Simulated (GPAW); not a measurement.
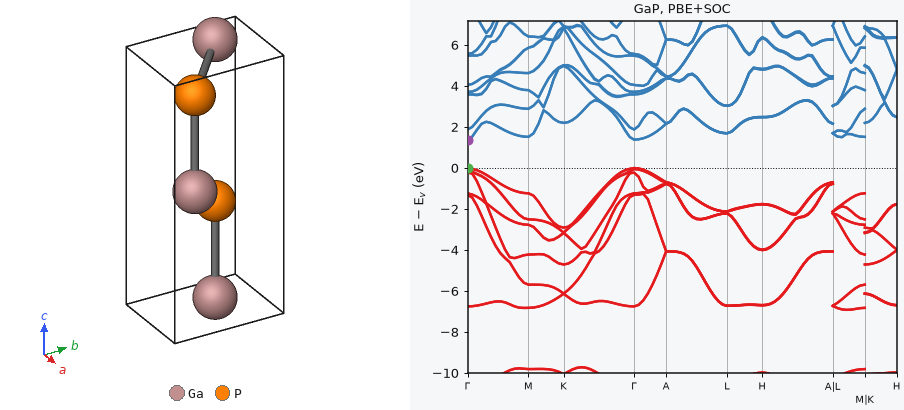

Band structure of wurtzite GaP, space group P6_3mc (No. 186), 4 atoms in the cell (a = 3.842 Å, c = 6.333 Å (hexagonal axes)), beside the structure. Computed with GPAW: PBE, GPAW PAW data sets (gpaw-data 1.2.1), spin-orbit coupling, no magnetisation, 6×6×3 k mesh, 600 eV cutoff, Fermi-Dirac smearing of 0.05 eV. Energies are counted from the top of the valence band.

The material is gapped. The gap along this path is 1.38 eV and direct: both edges lie at Γ. The top valence band spans 2.9 eV and the lowest conduction band 1.9 eV. The direct gaps are 4.23 eV at H, 5.11 eV at K and 1.38 eV at Γ.

Spin-orbit coupling was added after a scalar SCF, so levels and gaps hold it while energy, forces, pressure and moments don't. This program's spin-orbit splittings come out too wide for heavy elements. LDA, GGA and most meta-GGA functionals understate gaps. The cell is at 5 GPa in this functional. The usual form of GaP is zincblende. The potentials hold the d shell of Ga in the core, which widens gaps.

Time and hardware: the PBE band structure behind this (4 atoms in its input) took 62 s (wall time) on one thread of Intel Xeon Platinum 8488C (Sapphire Rapids). The host was shared with other jobs, which can slow a run.
